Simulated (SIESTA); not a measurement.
# Energy of CoO along an even scaling of the cell

System: CoO (Fm-3m, 2 atoms in the cell).
Method: Kohn-Sham DFT of a periodic cell, PBEsol, PseudoDojo 0.4 standard, converted to PSML, spin-polarised (SIESTA 5.4.2).

The 7 runs differ only in the geometry, by an even scaling of the cell at fixed fractional positions. The structure derives from an entry of the Crystallography Open Database.

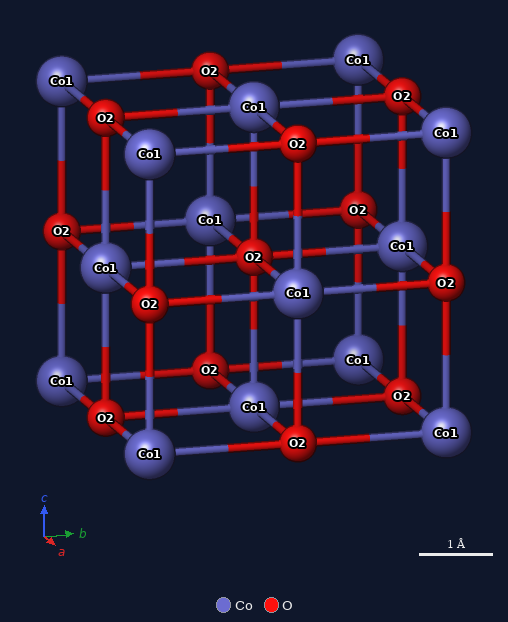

Figure 1. The structure of run 4 (ball-and-stick view of the cell 4 times as large as that of the calculation, set on its symmetry axes, seen slightly off an axis; atoms are numbered from 1 in the order of the input). An atom can appear more than once, as a periodic image.

## Input of run 4
```
SystemName                      CoO
SystemLabel                     CoO
NumberOfSpecies                 2
NumberOfAtoms                   2
%block ChemicalSpeciesLabel
  1  27 Co
  2   8 O
%endblock ChemicalSpeciesLabel

LatticeConstant                 1.0 Ang
%block LatticeVectors
     0.0000000000     2.1315000000     2.1315000000
     2.1315000000     0.0000000000     2.1315000000
     2.1315000000     2.1315000000     0.0000000000
%endblock LatticeVectors
AtomicCoordinatesFormat         Fractional
%block AtomicCoordinatesAndAtomicSpecies
     0.0000000000     0.0000000000     0.0000000000  1  Co
     0.5000000000     0.5000000000     0.5000000000  2  O
%endblock AtomicCoordinatesAndAtomicSpecies

%block kgrid.MonkhorstPack
    8   0   0  0.0
    0   8   0  0.0
    0   0   8  0.0
%endblock kgrid.MonkhorstPack
XC.Functional                   GGA
XC.Authors                      PBEsol
PAO.BasisSize                   DZP
PAO.EnergyShift                 0.003 Ry
Mesh.Cutoff                     800 Ry
Spin                            polarized
%block DM.InitSpin
    1   2.000
    2   0.000
%endblock DM.InitSpin
OccupationFunction              FD
ElectronicTemperature           0.05 eV
MaxSCFIterations                200
SCF.MustConverge                false
SCF.Mixer.Method                Pulay
SCF.Mixer.Weight                0.1
SCF.Mixer.History               10
SCF.DM.Tolerance                5.0e-05
SCF.H.Tolerance                 1.0e-03 eV
WriteForces                     true
Charge.Mulliken                 end
%block PAO.Basis
  Co 5
  n=3 0 2
    2.527 0.000
  n=4 0 2
    7.312 0.000
  n=3 1 2
    2.827 0.000
  n=4 1 1
    7.312
  n=3 2 2
    4.649 0.000
%endblock PAO.Basis
```

Command:
```bash
siesta CoO.fdf > CoO.out 2>&1
```

Run 3 differs from it as follows:
```diff
-     0.0000000000     2.1315000000     2.1315000000
-     2.1315000000     0.0000000000     2.1315000000
-     2.1315000000     2.1315000000     0.0000000000
+     0.0000000000     2.1171941998     2.1171941998
+     2.1171941998     0.0000000000     2.1171941998
+     2.1171941998     2.1171941998     0.0000000000
```

## Results, with one run withheld

| run | volume per atom (Å³) | free energy per atom, from the lowest run given (meV) | pressure (GPa) |
| --- | --- | --- | --- |
| 1 | 9.103 | 0.00 | 0.43 |
| 2 | 9.297 | 2.08 | −3.63 |
| 3 | 9.490 | ? | ? |
| 4 | 9.684 | 18.60 | −10.15 |
| 5 | 9.878 | 32.77 | −13.20 |
| 6 | 10.071 | 50.28 | −15.67 |
| 7 | 10.265 | 70.75 | −18.25 |

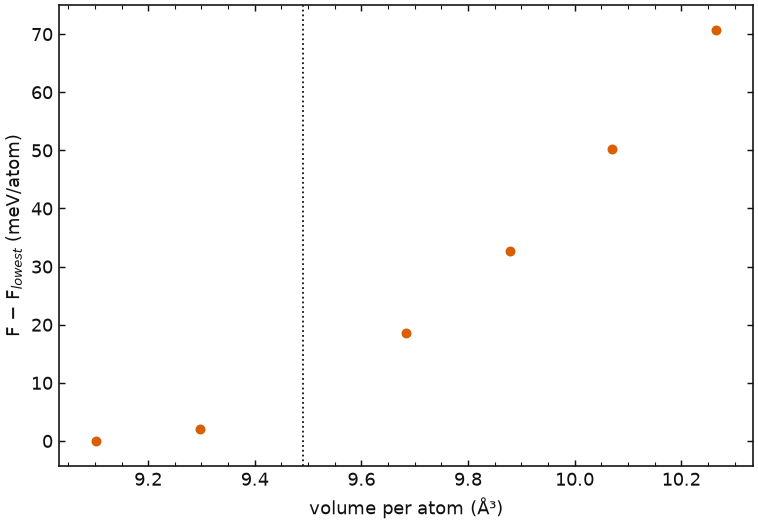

Figure 2. Free energy per atom of the runs given; the dotted line marks run 3.

Fit the runs given and predict run 3.

A cubic polynomial in V^(−2/3) (the Birch–Murnaghan form), fitted to the 6 runs given, misses them by at most 0.10 meV per atom. With x = V^(−2/3) − 0.21984 Å⁻², it reads F = 19.817 − 4304.8 x + 2.3878e+05 x² − 5.1532e+05 x³ (meV per atom). At run 3 it gives 8.32 meV per atom, and the run itself gives 8.38. The slope of the fit gives a pressure −dF/dV of −6.95 GPa there, and the run prints −6.72 GPa. The two needn't agree exactly: the fit is approximate, and the printed stress carries an error of its own. The fit has its minimum at 9.117 Å³ per atom, where V d²F/dV² gives 184 GPa: the bulk modulus at this level, since symmetry fixes the shape and the positions.

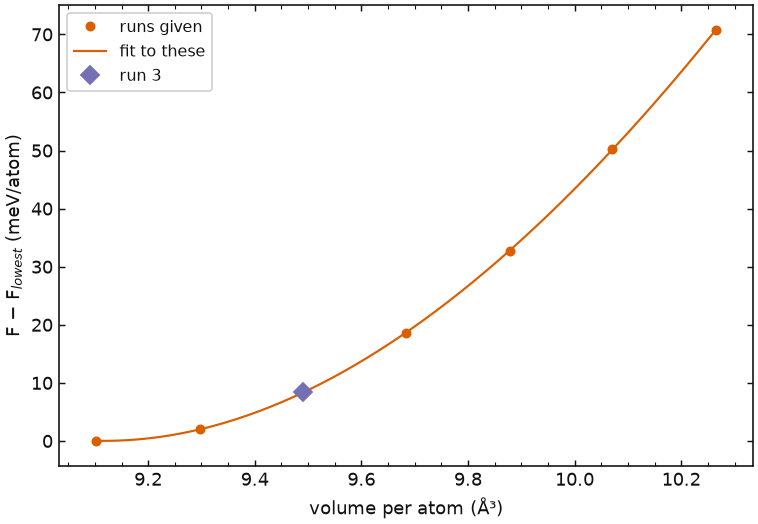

Figure 3. The fit and the withheld run.

## Some lines of the output (run 3)
```
[...]
outcell: Cell volume (Ang**3)        :     18.9807
stepf: Fermi-Dirac step function
siesta: Etot    =     -4601.571356
siesta: FreeEng =     -4601.604415
        iscf     Eharris(eV)        E_KS(eV)     FreeEng(eV)     dDmax    Ef(eV) dHmax(eV)
siesta: E_KS(eV) =            -4605.5057
siesta: E_KS - E_eggbox =     -4605.5057
siesta: Etot    =     -4605.505662
siesta: FreeEng =     -4605.538384
siesta:         Fermi =      -4.649107
siesta: Cell volume =         18.980694 Ang**3
    Orbital volume contribution        =           1.106208 eV
```

Notes: Points of doubt noted for this run: mulliken charges mean little with such far-reaching orbitals. With a small basis of atomic orbitals these values can differ much from converged plane-wave results.

Timing: 7 timed runs behind this (PBEsol single point; inputs of 2 atoms) took 60 to 87 s of wall time each (median 71 s), on one thread of Arm Neoverse V2. Launch command of the longest: `siesta < CoO.fdf > CoO.out 2>&1`. The hosts were shared with other jobs.
